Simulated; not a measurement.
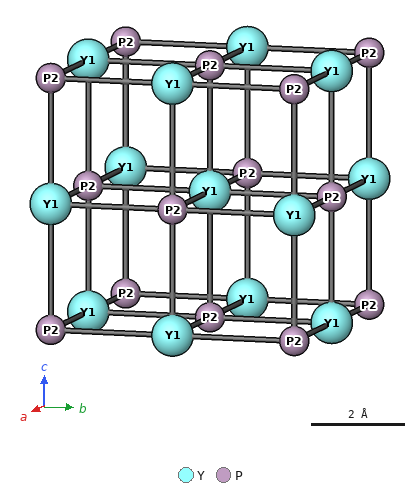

Fig. 1: The structure (ball-and-stick view of the cell 4 times as large as that of the calculation, set on its symmetry axes, seen slightly off an axis; atoms are numbered from 1 in the order of the input). Near neighbours in the crystal (not all of them lie inside the picture): Y has 6 P at 2.76 Å; P has 6 Y at 2.76 Å.

# YP: single-point calculation

The run: single-point calculation of YP (2 atoms in the cell). Method and program: DFT PBE, scalar-relativistic, plane waves, PAW, no spin polarisation.

The structure derives from an entry of the Crystallography Open Database. Figures and captions count atoms from 1; the log counts them from 0 in places.

**Input**
```yaml
crystal:
  lattice:
    - [0.0, 2.7573467465, 2.7573467465]
    - [2.7573467465, 0.0, 2.7573467465]
    - [2.7573467465, 2.7573467465, 0.0]
  atoms:
    - { symbol: "Y", position: [0.5, 0.5, 0.5] }
    - { symbol: P, position: [0.0, 0.0, 0.0] }
basis:
  ecutwfc: 420
kpoints:
  mp_grid: { grid: [16, 16, 16] }
hamiltonian:
  xc: pbe
scf:
  occupations: { method: gaussian, width: 0.15 }
output:
  forces: true
  stress: true
  eigenvalues: true
  write_density: true
  write_potential: true
  elf: true
  volumetric_format: npy
```

Run on 1 thread of AMD EPYC (Zen 4), 64 GiB of memory available, shared host.

Run as:
```bash
dft run input.yaml --threads 1 --pin off --max-ram 2048MiB --backend cpu --events-out ev --progress --plain --runs-dir out
```

**Log**
```
Engine: dft, x86_64-unknown-linux-gnu
Pseudopotentials: kind: paw
Pseudopotential: Y, paw, valence charge 11, recommended cutoff 420 eV (normal), Y.paw
Pseudopotential: P, paw, valence charge 5, recommended cutoff 420 eV (normal), P.paw
Functional definition: PBE
  parameter kappa = 0.804
  parameter beta = 0.06672455060314922
  exchange = pbe_x(kappa = kappa, mu = beta*pi^2/3)
  correlation = pbe_c(beta = beta)
Crystal: 2 atoms, lattice volume = 41.928 Å³
Basis set: ecut = 420 eV, 869 PW (Γ), exchange–correlation on 54×54×54 points (8 copies of the dense FFT grid, shifted against one another)
Bands: 12, of which v1, the nominal top of the filled ones, is band 8 counted from 1 (7 counted from 0)
Symmetry: 48 space group operations
Space group: Fm-3m (ITA 225), of the structure as read, at distance tolerance 3.5e-5 Å
k-points: 145 of 4096
Non-local potential: Y, projectors of the file, l = 0: 3, l = 1: 2, l = 2: 2, l = 3: 1
Non-local potential: P, projectors of the file, l = 0: 2, l = 1: 2, l = 2: 2
PAW form: soft (Blöchl's): semilocal exchange-correlation on the pseudo side does not see the compensation charge
PAW one-centre angular grid: Y, 590 points (default); XC on 64 Gauss nodes
PAW one-centre angular grid: P, 110 points (default); XC on 64 Gauss nodes
Initial density: superposition of atomic densities (neutral atoms: chi_scale 0, normalization atom), corrected by the library's trained network
Initial wavefunctions: pseudopotential atomic-orbital guess
Functional: x = pbe(κ = 0.804, μ = 0.2195149727645171), c = pbe(β = 0.06672455060314922)
SCF iter   1: F=—  HF=-4607.598432 eV  |F-HF|=—  |Δ(HF+E_count)|=         —  Δρ=6.33e-4  dr2=5.14e-5  ethr=1.77e-3  ⟨swp⟩=6.0  Hψ=10342  notcnv=0
preconditioner: auto → Kerker (q_TF=auto, 2.324 Å⁻¹)  [metal: Δε(μ)=0.081 eV  Ē_g=7.823 eV  σ=0.150 eV  W_gap=0.30  n_scr=14 (ndim 8)  ℏωp=16.2 eV  f_vac=0.000  D(μ)=0.23/eV (n_scr^D=0)]
SCF iter   2: F=—  HF=-4607.597576 eV  |F-HF|=—  |Δ(HF+E_count)|=   8.56e-4  Δρ=3.36e-4  dr2=1.72e-5  ethr=3.22e-7  ⟨swp⟩=3.5  Hψ=5029  notcnv=0
SCF iter   3: F=—  HF=-4607.597598 eV  |F-HF|=—  |Δ(HF+E_count)|=   2.28e-5  Δρ=8.47e-5  dr2=1.59e-6  ethr=1.08e-7  ⟨swp⟩=2.9  Hψ=2894  notcnv=0
SCF iter   4: F=—  HF=-4607.597599 eV  |F-HF|=—  |Δ(HF+E_count)|=   8.18e-7  Δρ=3.37e-5  dr2=3.42e-7  ethr=9.93e-9  ⟨swp⟩=2.0  Hψ=2340  notcnv=0
iter 5 did not close the SCF: its close was put off for the readings that it lacked (scf_convergence_deferred on its scf_iter line)
SCF iter   5: F=-4607.597599 eV  HF=-4607.597599 eV  |F-HF|=1.30e-8  |Δ(HF+E_count)|=   5.96e-8  Δρ=1.17e-5  dr2=4.04e-8  ethr=2.14e-9  ⟨swp⟩=2.0  Hψ=2402  notcnv=0
SCF iter   6: F=-4607.597599 eV  HF=-4607.597599 eV  |F-HF|=3.80e-10  |Δ(HF+E_count)|=   1.73e-8  Δρ=1.31e-6  dr2=5.14e-10  ethr=2.53e-10  ⟨swp⟩=8.1  Hψ=12494  notcnv=0
SCF 1 converged in 6 iterations: F = -4607.597599 eV  dr2 = 5.14e-10
  greatest PAW one-centre occupation: 0.993 electrons in one spin orbital (limit 2), on the Y atom at site 0 (counted from 0), in its partial waves of l = 0
```

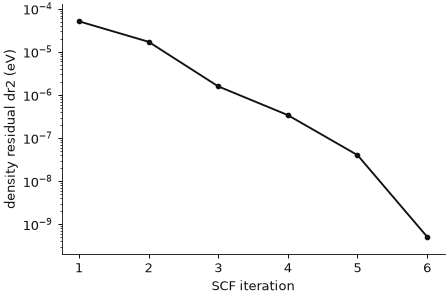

Fig. 2: Convergence of the self-consistent field: density residual dr2 against the SCF iteration. The residual falls at every step.

```
SCF converged after 6 iterations
Free energy (F): -4607.597599 eV
Harris-Foulkes:  -4607.597599 eV  (|F-HF|=3.80e-10)
Internal energy: -4607.594966 eV  (E = F + TS)
E sigma→0 (E₀):  -4607.596283 eV
Entropy (-TS):   -0.002634 eV (-1.317 meV/atom)
Fermi energy:    10.388447 eV
--- Per-component energies (eV) ---
  E_band       = -78.711198
  E_kinetic    = 379.969108
  E_local      = -599.040726  (includes V_loc(G=0)·N_el)
  E_nonlocal   = 84.156577
  E_hartree    = 190.414178
  E_xc         = -237.740286
  E_vxc        = -263.701788  (∫ρ·V_xc dr)
  E_paw        = -3394.918394  (= ΣΔE_a)
  E_vpaw       = -60.922518  (= ΣTr[D̂ρ^β])
  E_aug_tail   = 0.000006  (compensation charges beyond the density's cutoff)
  E_ewald      = -1030.435428
  E_smearing   = -0.002634  (= −TS)
  E_closure    = 0.000000  (closes the sum)
  Σ components = -4607.597599   (vs F -4607.597599, Δ=0.00e0)
--- Forces (eV/Å), atoms counted from 1 ---
  atom   1  Y      0.00000000    -0.00000000    -0.00000000
  atom   2  P     -0.00000000     0.00000000     0.00000000
  max |Σ_I F_I| component: 3.77e-29 eV/Å
--- Stress (GPa, compression-positive) ---
        8.364799       0.000000       0.000000
        0.000000       8.364799      -0.000000
       -0.000000       0.000000       8.364799
  P = ⅓ Tr σ = 8.3648 GPa (83.648 kbar)
--- Band table (eV; the first three rows and the last of 145) ---
  k-point 0: bands = ["-31.2525", "-11.2004", "-11.2004", "-11.2004", "-0.2095", "10.9286", "10.9286", "10.9286", "11.9267", "11.9267", "11.9267", "12.7313"]
  k-point 1: bands = ["-31.2515", "-11.2155", "-11.2017", "-11.2017", "-0.1525", "10.4955", "10.6304", "10.6304", "12.0407", "12.0407", "12.1463", "13.0668"]
  k-point 2: bands = ["-31.2486", "-11.2580", "-11.2055", "-11.2055", "0.0135", "9.6866", "10.0921", "10.0921", "12.2723", "12.2723", "12.4128", "13.8235"]
  k-point 144: bands = ["-31.2171", "-11.4092", "-11.4092", "-11.3347", "1.2671", "8.0578", "8.0940", "8.0940", "13.5191", "13.5191", "14.8584", "15.9085"]
```

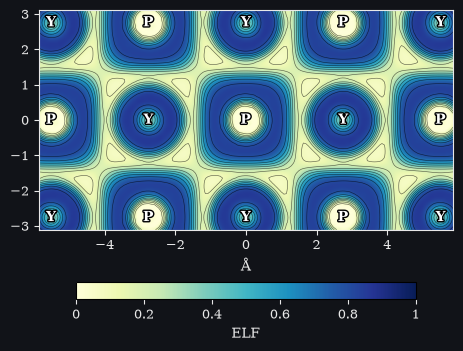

Fig. 3: Electron localisation function on the (001) plane of the conventional cell. The plane passes through Y and P nuclei. Y–P (2.76 Å): the ELF is about 0.30 at the midpoint (no shared pair; the contact is polar). The strong features right at Y lie inside the PAW spheres (semicore, d or f shells) and say nothing about bonding. Core electrons are frozen (PAW), so the fields are smoothed inside the atomic spheres.

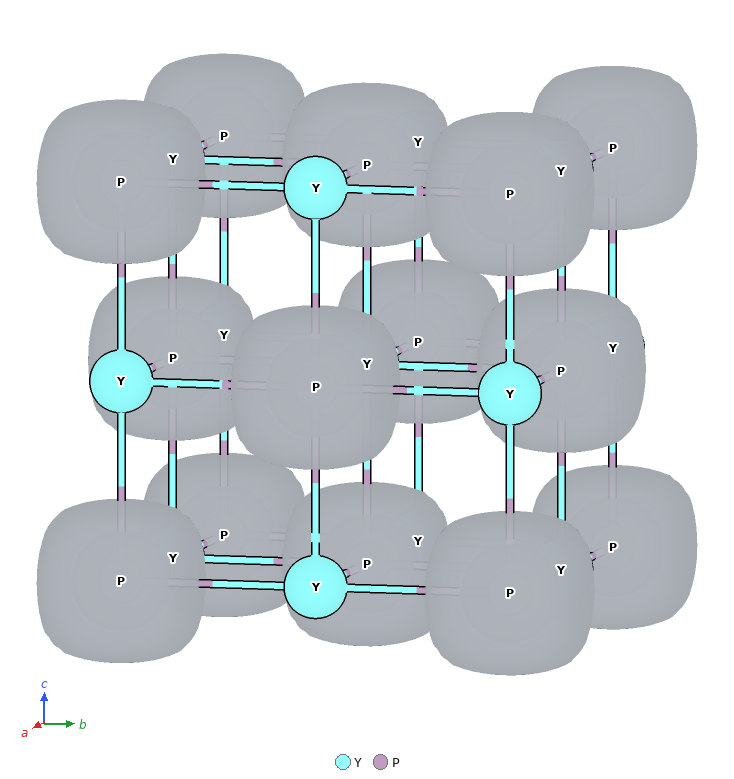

Fig. 4: Isosurface of the ELF at 0.75 (grey), seen slightly off an axis. Only the valence region is drawn (cores and ρ < 0.01 e/Å³ removed). Sticks mark near contacts. The outline is the cell set on symmetry axes. Values along the shortest contacts: Y–P (2.76 Å): the ELF is about 0.30 at the midpoint; a polar contact without a shared pair, in a metal.

**Summary**

```csv
quantity,value
outcome,converged
space group (tolerance 0.01 Å),Fm-3m (225)
electrons treated,16
free energy,−4607.5976 eV
Fermi energy,10.388 eV
gap on the k-point mesh,none (metallic)
pressure,8.36 GPa
largest force (length of the vector),under 0.001 eV/Å
wall time,3 s
peak memory,0.42 GiB
```

The cell is under a pressure of 8.4 GPa at this level, so it is not at its equilibrium volume.
